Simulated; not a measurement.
Structure data:

```
In Hg
1.0
     3.57200    0.00000    0.00000
    -1.78600    3.09345    0.00000
     0.00000    0.00000   13.16799
In Hg
3 3
Cartesian
  1.7860 1.0311 10.9733
  0.0000 2.0623 2.1947
  1.7860 3.0934 6.5840
  0.0000 0.0000 0.0000
  1.7860 1.0311 4.3893
  0.0000 2.0623 8.7787
```

Give a crystallographic description of this input.

The structure is one of InHg. The symmetry is that of R-3m (No. 166), on a rhombohedral (trigonal R) lattice. Counting shared atoms by their share gives 3 In, 3 Hg, or 6 atoms. Each In atom has six Hg at 3.01 Å around it. Hg is linked to six In at 3.01 Å. The bonds build a three-dimensional framework.

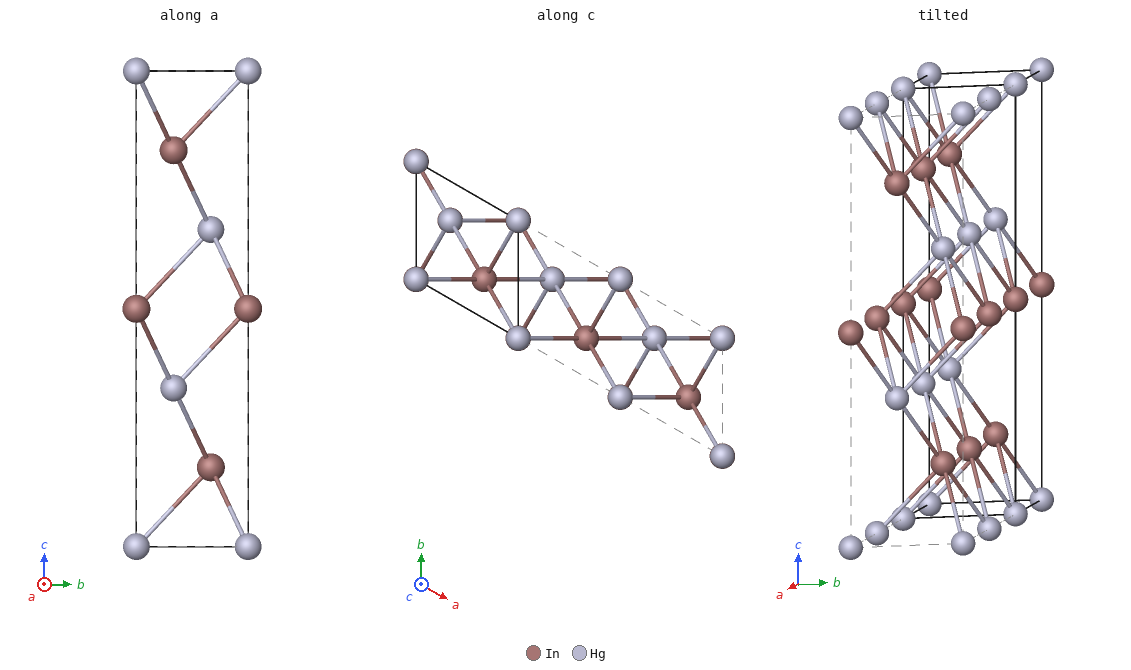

Crystal structure, ball-and-stick style, seen along the a axis, along the c axis and slightly off an axis. The solid frame is a single conventional unit cell within a 3×1×1 block.

Provenance: a structure as deposited in the Crystallography Open Database. Earlier steps of the study may have refined or changed the cell and positions. It went into a calculation with the program.

At this level of theory the cell isn't at rest (compressed, at 5 GPa), so its distances can differ from those at equilibrium, the more so the softer the solid.

The PBE single point behind this (2 atoms in its input) needed 15 s of wall time on one thread (processor not recorded). The program was a development build.
